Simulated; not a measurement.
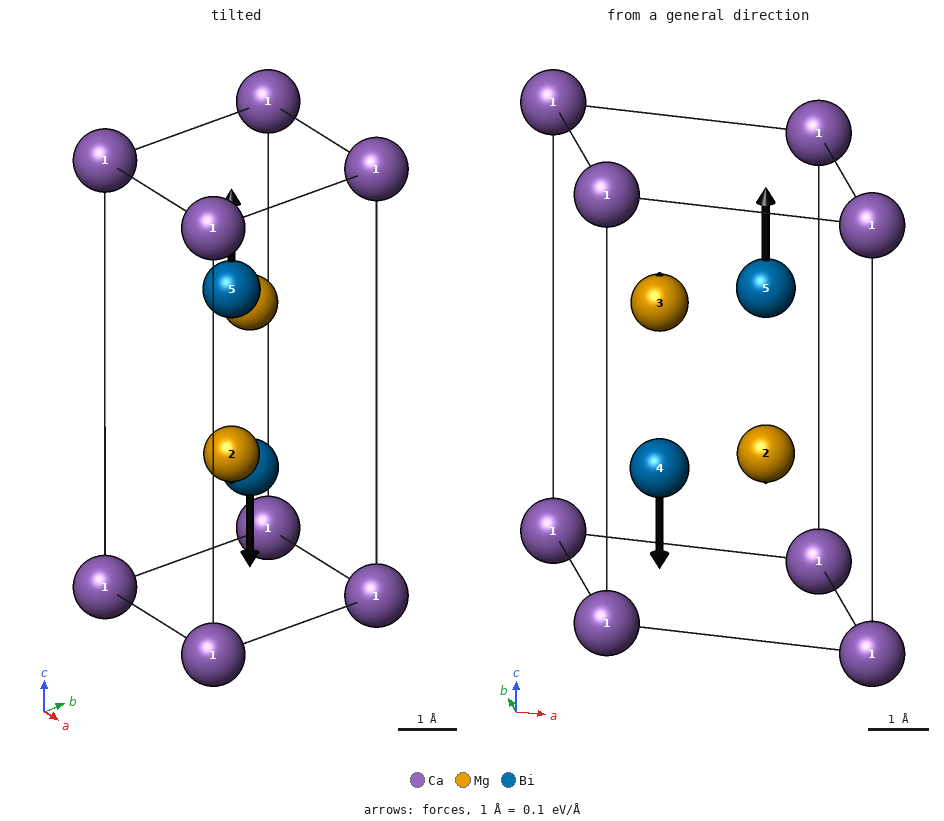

Spheres-only representation of a periodic structure, projected slightly off an axis and from a general direction. Atoms at the boundary of the simulation cell (the box) are drawn once for each face, edge or corner they touch. The arrows are the computed forces on the atoms.

System: CaMg$_{2}$Bi$_{2}$. Run with DFT, PBEsol, plane waves, PAW and these settings: E_cut = 420 eV, k-points on a 6×6×2 grid, no spin polarisation.

Is the structure at rest?

Answer. No. The atoms still feel forces of up to about 0.13 eV/Å, above a usual threshold of 0.01 to 0.03 eV/Å.

Which atom is pushed hardest?

Answer. Bi4 and Bi5, about 0.13 eV/Å.

Its origin is a structure listed in the Materials Project. Earlier steps of the study may have refined or changed the cell and positions. It was the input of a calculation with the program.

Run time: the PBEsol single point behind this (5 atoms in its input) took 3 s of wall time on 4 threads of Arm Neoverse N1, with a peak memory of 0.48 GiB. The host was shared, so the time is rough. The program was a development build.
